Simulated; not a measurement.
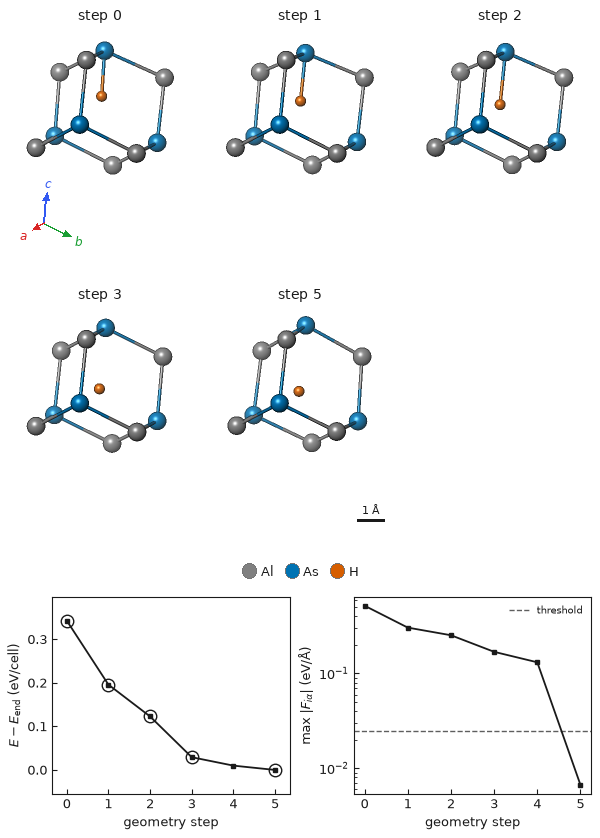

Frames of a relaxation of a defect cell of composition Al16As16H (cell charge −1), marked on the history of the run. Style: ball-and-stick. Shown: the atoms within 4.2 Å of the atom that moves most (axes of the cell of the calculation (origin shifted)), slightly off an axis.

Computed with DFT PBE, scalar-relativistic, plane waves, PAW; settings changed.

Input file:
```yaml
crystal:
  lattice:
    - [-5.7279123196, 5.7279123196, -5.7279123196]
    - [5.7279123196, -5.7279123196, -5.7279123196]
    - [-5.7279123196, -5.7279123196, 5.7279123196]
  atoms:
    - { symbol: Al, position: [0.4993186813, 0.2536463516, 0.2514439664] }
    - { symbol: Al, position: [0.2461190463, 0.2447688561, 0.4934469829] }
    - { symbol: Al, position: [-0.0001194278, 0.2501922832, 0.7501909733] }
    - { symbol: Al, position: [0.7493633375, 0.0006532353, 0.2501567737] }
    - { symbol: Al, position: [0.7503472026, 0.2511164873, 0.0006464079] }
    - { symbol: Al, position: [0.4998286377, 0.0016883627, 0.4988058573] }
    - { symbol: Al, position: [0.249271443, 0.0005297415, 0.7500864692] }
    - { symbol: Al, position: [-0.0001690408, 0.7501576353, 0.250162679] }
    - { symbol: Al, position: [0.9987700709, 0.9995458983, 0.997736571] }
    - { symbol: Al, position: [0.7495249609, 0.7466046458, 0.4992619076] }
    - { symbol: Al, position: [0.4967181198, 0.7554089275, 0.7497434572] }
    - { symbol: Al, position: [0.2518575528, 0.5042980746, 0.2520922404] }
    - { symbol: Al, position: [0.2503128687, 0.7510999392, 0.0006535189] }
    - { symbol: Al, position: [0.0009108673, 0.5006222409, 0.498798365] }
    - { symbol: Al, position: [0.7536940072, 0.5025968499, 0.7505489769] }
    - { symbol: Al, position: [0.4999071954, 0.5005604344, 0.0034589024] }
    - { symbol: As, position: [0.4998387435, 0.0013229463, 0.2495037653] }
    - { symbol: As, position: [0.2496117875, -0.0003397537, 0.5000488389] }
    - { symbol: As, position: [-0.0008808283, -6.4549e-05, 0.748796874] }
    - { symbol: As, position: [0.750612827, 0.751419729, 0.2507714879] }
    - { symbol: As, position: [0.7506185622, 0.0016310087, 0.0010307453] }
    - { symbol: As, position: [0.5008734306, 0.7530486304, 0.4980897355] }
    - { symbol: As, position: [0.2490942376, 0.7508207359, 0.7502644334] }
    - { symbol: As, position: [0.0005311183, 0.5006414299, 0.2494952839] }
    - { symbol: As, position: [0.0007809788, 0.7513411653, 0.0009856766] }
    - { symbol: As, position: [0.751784968, 0.5010438721, 0.4997649781] }
    - { symbol: As, position: [0.4976869654, 0.4970718737, 0.7372470837] }
    - { symbol: As, position: [0.248780859, 0.2516101803, 0.2504265621] }
    - { symbol: As, position: [0.2491290304, 0.5006492448, 3.30322e-05] }
    - { symbol: As, position: [-0.0011451373, 0.2504002481, 0.5000223389] }
    - { symbol: As, position: [0.7500662497, 0.2498487728, 0.7502631929] }
    - { symbol: As, position: [0.499793262, 0.2497280486, -0.0001043191] }
    - { symbol: H, position: [0.4990124375, 0.503830826, 0.5644419219] }
  host:
    lattice:
      - [0.0, 2.8639561598, 2.8639561598]
      - [2.8639561598, 0.0, 2.8639561598]
      - [2.8639561598, 2.8639561598, 0.0]
    atoms:
      - { symbol: Al, position: [0.0, 0.0, 0.0] }
      - { symbol: As, position: [0.75, 0.75, 0.75] }
total_charge: -1
basis:
  ecutwfc: 420
  xc_grid: 2
kpoints:
  mp_grid: { grid: [2, 2, 2], shift: [0.5, 0.5, 0.5] }
hamiltonian:
  xc: pbe
scf:
  occupations: { method: gaussian, width: 0.01 }
  convergence: { dr2_threshold: 1.0e-09 }
output:
  forces: true
  eigenvalues: true
relax:
  adjacent_minimum: "off"
  f_tol: 0.025
  max_steps: 45
```

Launched with:
```bash
dft run input.yaml --threads 4 --pin off --max-ram 10240MiB --backend cpu --events-out ev --progress --plain --runs-dir out
```

What happens along the run?

Answer. H33 moves most: 0.63 Å along −c. By element the largest moves are H 0.63 Å, As 0.17 Å, Al 0.10 Å. The lattice vectors keep their values. Among the contacts that change: As27–H33 1.742 → 2.533 Å, Al11–As27 2.528 → 2.465 Å, Al11–As22 2.503 → 2.465 Å, Al2–As28 2.443 → 2.465 Å. Near contacts open, among them: As27–H33 (1.74 → 2.53 Å). The energy falls by 0.343 eV per cell of the calculation in 5 geometry steps. Largest force component: 0.52 eV/Å at the start, 0.0067 eV/Å at the end. Cost: 2 min on 4 threads of AMD EPYC 7B13 (Zen 3), with other jobs on the host, peak memory 2.6 GiB. From step 0 to 1: H33 moves most (0.19 Å), energy −0.147 eV per cell of the calculation. From step 1 to 2: H33 moves most (0.13 Å), energy −73.1 meV per cell of the calculation. From step 2 to 3: H33 moves most (0.20 Å), energy −93.5 meV per cell of the calculation. From step 3 to 5: As and H atoms move most (0.10 Å), energy −29.3 meV per cell of the calculation.

Limits of the set-up: the cell is charged, on a uniform background, and energies carry no finite-size correction.
